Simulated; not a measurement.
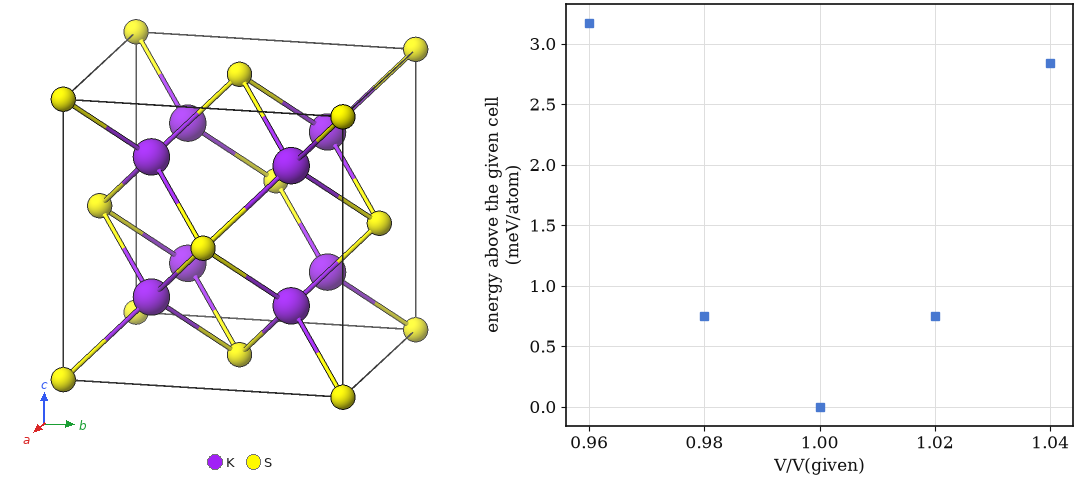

Plotted: energy above the given cell against V/V(given) for K₂S, space group Fm-3m (No. 225). The conventional cell is drawn beside the plot.

Starting cell:
```
K S
1.0
     0.00000    3.75175    3.75175
     3.75175    0.00000    3.75175
     3.75175    3.75175    0.00000
K S
2 1
Direct
  0.25000 0.25000 0.25000
  0.75000 0.75000 0.75000
  0.00000 0.00000 0.00000
```

Computed with an electronic-structure code: plane-wave density functional theory, PAW datasets, Gaussian smearing 0.05 eV: equation of state, the given zero-pressure cell scaled in volume with shape and atoms relaxed (as far as symmetry leaves them free). Level: revPBE with D4, no spin polarisation. The state reached is without moments.

```tsv
setting	value
exact exchange fraction	0
fraction rule	fixed
exchange screening	0 1/Å
wave cutoff	420 eV
k mesh	6×6×6
```

V(given) is 35.21 Å³/atom.

From this curve and the settings, what does the calculation give for the pressure at the same points?

The pressure falls from 0.75 GPa at V/V(given) 0.96 to −0.62 GPa at 1.04, and changes sign near 1.00.

```
V/V(given)  pressure (GPa)
      0.96            0.75
      0.98            0.35
      1.00           -0.01
      1.02           -0.33
      1.04           -0.62
```

Time and hardware: 5 of the runs behind this (inputs of 3 atoms) took 0.64 to 0.65 s of wall time each (median 0.64 s), on 4 threads of Arm Neoverse V1. Launch command: `dft run input.yaml --threads 4 --pin off --max-ram 8192MiB --backend cpu --events-out ev --progress --plain --runs-dir out`. The hosts were shared with other jobs. The program was a development build.
